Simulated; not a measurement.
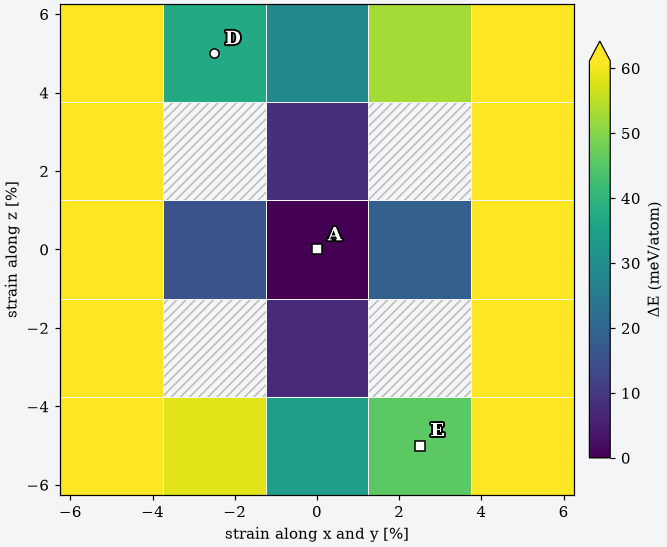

Ga2AsP (R3m, No. 160; 4 atoms in the cell). 
- The cell is strained homogeneously, by one strain along x and y and another along z, with fractional coordinates fixed (x along [0 1 0], z along [0 0 −1] of the conventional cell).
- The first coordinate is: strain along x and y; the second: strain along z.
- Grid: 5 × 5 points. At 4 points there is no value.
- Energies: meV/atom, counted from the lowest grid point.
- The reference cell is the one listed in the database, not relaxed at this level.
- Theory: DFT PBEsol, scalar-relativistic, plane waves, PAW. Settings: cutoff 420 eV, k-mesh 12×12×12, gaussian smearing 0.05 eV, no spin polarisation.

In the figure: one coloured cell a grid point, one colour for all values above the top of the scale, hatched blanks where no value was computed, lettered points.

**Rank the lettered points by energy, lowest first.**

A (0 meV/atom), D (37 meV/atom), E (46 meV/atom).
